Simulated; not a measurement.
**ScAl3: geometry relaxation (part 1 of 2)**

System: ScAl3 (4 atoms in the cell).
Method: DFT PBE+D3(BJ), scalar-relativistic, plane waves, PAW, no spin polarisation.

The structure derives from a Materials Project entry. Figures and captions count atoms from 1; the log counts them from 0 in places.

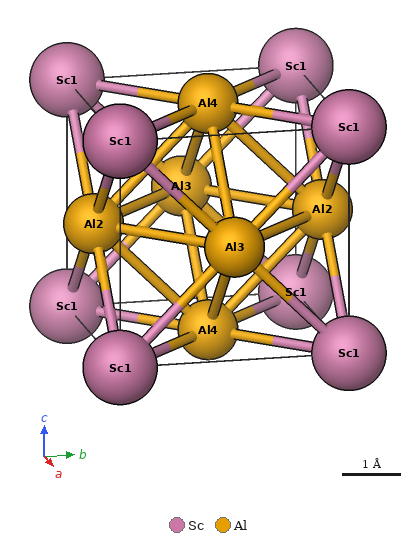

Figure 1. The starting structure (ball-and-stick view of the cell of the calculation, seen slightly off an axis; atoms are numbered from 1 in the order of the input).

Summary

```tsv
quantity	value
outcome	converged
space group (tolerance 0.01 Å)	Pm-3m (221)
electrons treated	20
free energy	−3751.6652 eV
Fermi energy	9.585 eV
gap on the k-point mesh	none (metallic)
pressure	−0.02 GPa
final volume	66.38 Å³
largest force (length of the vector) at the end	under 0.001 eV/Å
final cell	a = 4.049 Å, b = 4.049 Å, c = 4.049 Å, α = 90.00°, β = 90.00°, γ = 90.00°
hardware	1 thread of AMD EPYC (Zen 3), 192 GiB of memory available, shared host
wall time	24 s
peak memory	0.45 GiB
```

Input
```yaml
crystal:
  lattice:
    - [4.1053305956, 0.0, 0.0]
    - [0.0, 4.1053305956, 0.0]
    - [0.0, 0.0, 4.1053305956]
  atoms:
    - { symbol: Sc, position: [0.0, 0.0, 0.0] }
    - { symbol: Al, position: [0.5, 0.0, 0.5] }
    - { symbol: Al, position: [0.0, 0.5, 0.5] }
    - { symbol: Al, position: [0.5, 0.5, 0.0] }
basis:
  ecutwfc: 420
kpoints:
  mp_grid: { grid: [10, 10, 10] }
hamiltonian:
  xc: pbe
  dispersion: d3bj
scf:
  occupations: { method: gaussian, width: 0.1 }
output:
  forces: true
  stress: true
  eigenvalues: true
  write_density: true
  write_potential: true
  elf: true
  volumetric_format: npy
relax:
  adjacent_minimum: "off"
  f_tol: 0.005
  max_steps: 50
  cell: { stress_tol: 0.05 }
```

Run as:
```bash
dft run input.yaml --threads 1 --pin off --max-ram 2560MiB --backend cpu --events-out ev --progress --plain --runs-dir out
```

Output
```
Engine: dft, x86_64-unknown-linux-gnu
Pseudopotentials: kind: paw
Pseudopotential: Sc, paw, valence charge 11, recommended cutoff 420 eV (normal), Sc.paw
Pseudopotential: Al, paw, valence charge 3, recommended cutoff 420 eV (normal), Al.paw
Functional definition: PBE
  parameter kappa = 0.804
  parameter beta = 0.06672455060314922
  exchange = pbe_x(kappa = kappa, mu = beta*pi^2/3)
  correlation = pbe_c(beta = beta)
Crystal: 4 atoms, lattice volume = 69.190 Å³
Basis set: ecut = 420 eV, 1357 PW (Γ), exchange–correlation on 60×60×60 points (8 copies of the dense FFT grid, shifted against one another)
Bands: 14, of which v1, the nominal top of the filled ones, is band 10 counted from 1 (9 counted from 0)
Symmetry: 48 space group operations
Space group: Pm-3m (ITA 221), of the structure as read, at distance tolerance 4.1e-5 Å
k-points: 56 of 1000
Non-local potential: Sc, projectors of the file, l = 0: 3, l = 1: 2, l = 2: 3, l = 3: 1
Non-local potential: Al, projectors of the file, l = 0: 2, l = 1: 2, l = 2: 1
PAW form: soft (Blöchl's): semilocal exchange-correlation on the pseudo side does not see the compensation charge
PAW one-centre angular grid: Sc, 590 points (default); XC on 64 Gauss nodes
PAW one-centre angular grid: Al, 110 points (default); XC on 64 Gauss nodes
Initial density: superposition of atomic densities (neutral atoms: chi_scale 0, normalization atom), corrected by the library's trained network
Initial wavefunctions: pseudopotential atomic-orbital guess
Functional: x = pbe(κ = 0.804, μ = 0.2195149727645171), c = pbe(β = 0.06672455060314922)
SCF iter   1: F=—  HF=-3751.635674 eV  |F-HF|=—  |Δ(HF+E_count)|=         —  Δρ=2.75e-3  dr2=1.51e-2  ethr=1.77e-3  ⟨swp⟩=5.4  Hψ=4550  notcnv=0
preconditioner: auto → Kerker (q_TF=auto, 2.218 Å⁻¹)  [metal: Δε(μ)=0.079 eV  Ē_g=5.521 eV  σ=0.100 eV  W_gap=0.41  n_scr=18 (ndim 8)  ℏωp=15.5 eV  f_vac=0.000  D(μ)=1.19/eV (n_scr^D=6)]
SCF iter   2: F=—  HF=-3751.632927 eV  |F-HF|=—  |Δ(HF+E_count)|=   2.75e-3  Δρ=1.44e-3  dr2=3.16e-3  ethr=7.55e-5  ⟨swp⟩=1.0  Hψ=1232  notcnv=0
SCF iter   3: F=—  HF=-3751.632191 eV  |F-HF|=—  |Δ(HF+E_count)|=   7.35e-4  Δρ=5.48e-4  dr2=5.17e-4  ethr=1.58e-5  ⟨swp⟩=2.2  Hψ=1105  notcnv=0
SCF iter   4: F=—  HF=-3751.632056 eV  |F-HF|=—  |Δ(HF+E_count)|=   1.35e-4  Δρ=1.00e-4  dr2=7.63e-6  ethr=2.58e-6  ⟨swp⟩=2.0  Hψ=1088  notcnv=0
SCF iter   5: F=—  HF=-3751.632112 eV  |F-HF|=—  |Δ(HF+E_count)|=   5.61e-5  Δρ=1.93e-5  dr2=1.63e-7  ethr=3.82e-8  ⟨swp⟩=2.1  Hψ=1065  notcnv=0
SCF iter   6: F=-3751.632112 eV  HF=-3751.632112 eV  |F-HF|=6.82e-11  |Δ(HF+E_count)|=   4.77e-8  Δρ=2.56e-6  dr2=3.35e-9  ethr=5.00e-10  ⟨swp⟩=7.5  Hψ=4555  notcnv=0
SCF 1 converged in 6 iterations: F = -3751.632112 eV  dr2 = 3.35e-9
  greatest PAW one-centre occupation: 0.998 electrons in one spin orbital (limit 2), on the Sc atom at site 0 (counted from 0), in its partial waves of l = 0
relax step   1: F+E_penalty+E_count = -3751.63211204 eV  Δ(F+E_penalty+E_count) = +0.000e0 eV  max|allowed force component| = 5.522e-30 eV/Å  Δτ_max = 0.0000 Å  P = -3.613 GPa  Ω = 69.190 Å³  (6 SCF iters, dr2 threshold 1.00e-7 eV, accepted)
Crystal: 4 atoms, lattice volume = 64.251 Å³
Basis set: ecut = 420 eV, 1237 PW (Γ), exchange–correlation on 60×60×60 points (8 copies of the dense FFT grid, shifted against one another)
Initial density: handed on by an earlier stage of this run
Initial wavefunctions: those handed on with the density
iter 1 solved again at ethr=8.11e-5 eV; its pass at ethr=3.10e-3 eV (dr2=1.62e-2 eV) is discarded
SCF iter   1: F=—  HF=-3751.651321 eV  |F-HF|=—  |Δ(HF+E_count)|=         —  Δρ=3.13e-3  dr2=1.63e-2  ethr=8.11e-5  ⟨swp⟩=1.0  Hψ=5463  notcnv=0
preconditioner: auto → Kerker (q_TF=auto, 2.246 Å⁻¹)  [metal: Δε(μ)=0.048 eV  Ē_g=5.782 eV  σ=0.100 eV  W_gap=0.26  n_scr=18 (ndim 8)  ℏωp=16.0 eV  f_vac=0.000  D(μ)=0.92/eV (n_scr^D=6)]
SCF iter   2: F=—  HF=-3751.647226 eV  |F-HF|=—  |Δ(HF+E_count)|=   4.10e-3  Δρ=1.48e-3  dr2=3.09e-3  ethr=8.11e-5  ⟨swp⟩=2.2  Hψ=1104  notcnv=0
SCF iter   3: F=—  HF=-3751.645880 eV  |F-HF|=—  |Δ(HF+E_count)|=   1.35e-3  Δρ=5.77e-4  dr2=4.22e-4  ethr=1.55e-5  ⟨swp⟩=2.1  Hψ=1085  notcnv=0
SCF iter   4: F=—  HF=-3751.645728 eV  |F-HF|=—  |Δ(HF+E_count)|=   1.52e-4  Δρ=1.30e-4  dr2=1.17e-5  ethr=2.11e-6  ⟨swp⟩=2.0  Hψ=1071  notcnv=0
SCF iter   5: F=—  HF=-3751.645699 eV  |F-HF|=—  |Δ(HF+E_count)|=   2.90e-5  Δρ=1.45e-5  dr2=8.14e-8  ethr=2.00e-9  ⟨swp⟩=5.8  Hψ=4804  notcnv=0
SCF iter   6: F=-3751.645699 eV  HF=-3751.645699 eV  |F-HF|=2.46e-10  |Δ(HF+E_count)|=   2.41e-8  Δρ=2.04e-6  dr2=1.88e-9  ethr=4.07e-10  ⟨swp⟩=4.2  Hψ=4072  notcnv=0
the search or the solves at the SCF's close seem to have found levels that the self-consistency loop had missed (the run counts 1). By its estimate they hold under 1e-12 electrons; where the run keeps them, the occupations were computed again with them
SCF 2 converged in 6 iterations: F = -3751.645699 eV  dr2 = 1.88e-9
relax step   2: F+E_penalty+E_count = -3751.64569926 eV  Δ(F+E_penalty+E_count) = -1.359e-2 eV  max|allowed force component| = 9.614e-31 eV/Å  Δτ_max = 0.0000 Å  P = +3.286 GPa  Ω = 64.251 Å³  energy of the carried Pulay correction = +1.849e-3 eV  (6 SCF iters, dr2 threshold 4.00e-7 eV, accepted)
Crystal: 4 atoms, lattice volume = 66.512 Å³
Basis set: ecut = 420 eV, 1309 PW (Γ), exchange–correlation on 60×60×60 points (8 copies of the dense FFT grid, shifted against one another)
iter 1 solved again at ethr=2.05e-5 eV; its pass at ethr=3.10e-3 eV (dr2=4.10e-3 eV) is discarded
SCF iter   1: F=—  HF=-3751.667245 eV  |F-HF|=—  |Δ(HF+E_count)|=         —  Δρ=1.51e-3  dr2=3.98e-3  ethr=2.05e-5  ⟨swp⟩=1.0  Hψ=5496  notcnv=0
preconditioner: auto → Kerker (q_TF=auto, 2.233 Å⁻¹)  [metal: Δε(μ)=0.028 eV  Ē_g=5.705 eV  σ=0.100 eV  W_gap=0.15  n_scr=18 (ndim 8)  ℏωp=15.8 eV  f_vac=0.000  D(μ)=1.09/eV (n_scr^D=6)]
SCF iter   2: F=—  HF=-3751.666271 eV  |F-HF|=—  |Δ(HF+E_count)|=   9.74e-4  Δρ=7.11e-4  dr2=7.47e-4  ethr=1.99e-5  ⟨swp⟩=2.1  Hψ=941  notcnv=0
SCF iter   3: F=—  HF=-3751.665953 eV  |F-HF|=—  |Δ(HF+E_count)|=   3.18e-4  Δρ=2.80e-4  dr2=1.05e-4  ethr=3.74e-6  ⟨swp⟩=2.2  Hψ=1086  notcnv=0
SCF iter   4: F=—  HF=-3751.665926 eV  |F-HF|=—  |Δ(HF+E_count)|=   2.69e-5  Δρ=6.39e-5  dr2=2.99e-6  ethr=5.24e-7  ⟨swp⟩=2.0  Hψ=1069  notcnv=0
SCF iter   5: F=-3751.665925 eV  HF=-3751.665925 eV  |F-HF|=5.89e-9  |Δ(HF+E_count)|=   1.09e-6  Δρ=8.10e-6  dr2=3.12e-8  ethr=2.00e-9  ⟨swp⟩=8.5  Hψ=5275  notcnv=0
SCF 3 converged in 5 iterations: F = -3751.665925 eV  dr2 = 3.12e-8
relax step   3: F+E_penalty+E_count = -3751.66592527 eV  Δ(F+E_penalty+E_count) = -2.023e-2 eV  max|allowed force component| = 8.875e-31 eV/Å  Δτ_max = 0.0000 Å  P = -0.198 GPa  Ω = 66.512 Å³  energy of the carried Pulay correction = +9.856e-4 eV  (5 SCF iters, dr2 threshold 4.00e-7 eV, accepted)
Crystal: 4 atoms, lattice volume = 66.375 Å³
iter 1 solved again at ethr=6.24e-8 eV; its pass at ethr=3.10e-3 eV (dr2=1.25e-5 eV) is discarded
SCF iter   1: F=—  HF=-3751.666058 eV  |F-HF|=—  |Δ(HF+E_count)|=         —  Δρ=8.58e-5  dr2=1.33e-5  ethr=6.24e-8  ⟨swp⟩=2.0  Hψ=5265  notcnv=0
preconditioner: auto → Kerker (q_TF=auto, 2.234 Å⁻¹)  [metal: Δε(μ)=0.035 eV  Ē_g=5.696 eV  σ=0.100 eV  W_gap=0.19  n_scr=18 (ndim 8)  ℏωp=15.8 eV  f_vac=0.000  D(μ)=1.05/eV (n_scr^D=6)]
SCF iter   2: F=—  HF=-3751.666064 eV  |F-HF|=—  |Δ(HF+E_count)|=   6.49e-6  Δρ=4.07e-5  dr2=2.33e-6  ethr=6.24e-8  ⟨swp⟩=2.2  Hψ=978  notcnv=0
SCF iter   3: F=—  HF=-3751.666063 eV  |F-HF|=—  |Δ(HF+E_count)|=   1.04e-6  Δρ=1.66e-5  dr2=4.07e-7  ethr=1.17e-8  ⟨swp⟩=2.1  Hψ=1080  notcnv=0
SCF iter   4: F=-3751.666063 eV  HF=-3751.666063 eV  |F-HF|=7.09e-9  |Δ(HF+E_count)|=   1.41e-7  Δρ=4.08e-6  dr2=1.21e-8  ethr=4.89e-10  ⟨swp⟩=7.1  Hψ=3844  notcnv=0
SCF 4 converged in 4 iterations: F = -3751.666063 eV  dr2 = 1.21e-8
relax step   4: F+E_penalty+E_count = -3751.66606297 eV  Δ(F+E_penalty+E_count) = -1.377e-4 eV  max|allowed force component| = 2.482e-30 eV/Å  Δτ_max = 0.0000 Å  P = -0.003 GPa  Ω = 66.375 Å³  energy of the carried Pulay correction = +1.037e-3 eV  (4 SCF iters, dr2 threshold 9.78e-8 eV, accepted)
Initial wavefunctions: pseudopotential atomic-orbital guess (no wavefunctions were taken with the density)
iter 1 solved again at ethr=1.86e-8 eV; its pass at ethr=3.10e-3 eV (dr2=3.71e-6 eV) is discarded
SCF iter   1: F=—  HF=-3751.665174 eV  |F-HF|=—  |Δ(HF+E_count)|=         —  Δρ=4.69e-5  dr2=1.96e-7  ethr=1.86e-8  ⟨swp⟩=2.8  Hψ=6575  notcnv=0
preconditioner: auto → Kerker (q_TF=auto, 2.234 Å⁻¹)  [metal: Δε(μ)=0.035 eV  Ē_g=5.697 eV  σ=0.100 eV  W_gap=0.19  n_scr=18 (ndim 8)  ℏωp=15.8 eV  f_vac=0.000  D(μ)=1.05/eV (n_scr^D=6)]
SCF iter   2: F=—  HF=-3751.665184 eV  |F-HF|=—  |Δ(HF+E_count)|=   1.01e-5  Δρ=2.54e-5  dr2=8.62e-8  ethr=9.82e-10  ⟨swp⟩=2.5  Hψ=1328  notcnv=0
SCF iter   3: F=—  HF=-3751.665184 eV  |F-HF|=—  |Δ(HF+E_count)|=   2.00e-7  Δρ=6.02e-6  dr2=4.31e-9  ethr=4.31e-10  ⟨swp⟩=2.5  Hψ=1168  notcnv=0
SCF iter   4: F=—  HF=-3751.665184 eV  |F-HF|=—  |Δ(HF+E_count)|=   9.67e-9  Δρ=7.11e-7  dr2=3.91e-10  ethr=2.16e-11  ⟨swp⟩=2.0  Hψ=1291  notcnv=0
SCF iter   5: F=-3751.665184 eV  HF=-3751.665184 eV  |F-HF|=1.82e-12  |Δ(HF+E_count)|=  4.14e-11  Δρ=9.72e-8  dr2=6.22e-12  ethr=1.00e-12  ⟨swp⟩=3.5  Hψ=3345  notcnv=0
SCF 5 converged in 5 iterations: F = -3751.665184 eV  dr2 = 6.22e-12
relax step   5: F+E_penalty+E_count = -3751.66518443 eV  Δ(F+E_penalty+E_count) = +8.785e-4 eV  max|allowed force component| = 2.531e-30 eV/Å  Δτ_max = 0.0000 Å  P = -0.022 GPa  Ω = 66.375 Å³  stress off target by 2.20e-2 GPa  SCF on the basis re-selected at this cell (its energy is not comparable with the rows above)  (5 SCF iters)
```

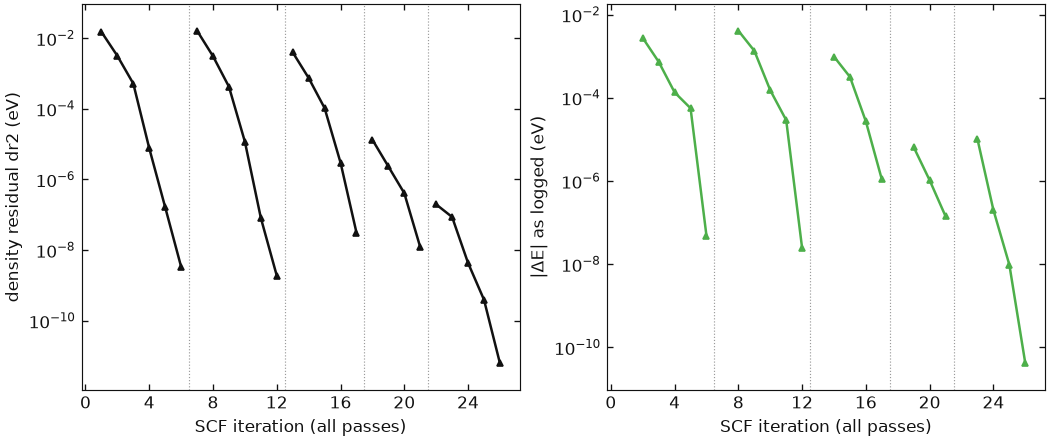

Figure 2. Convergence of the self-consistent field: density residual dr2 and size of the energy change against the SCF iteration. The dotted lines part the SCF passes of the relaxation: geometry steps, rejected trials and re-solves on a re-selected basis. The 5 passes take 4 to 6 iterations each, 26 in all.
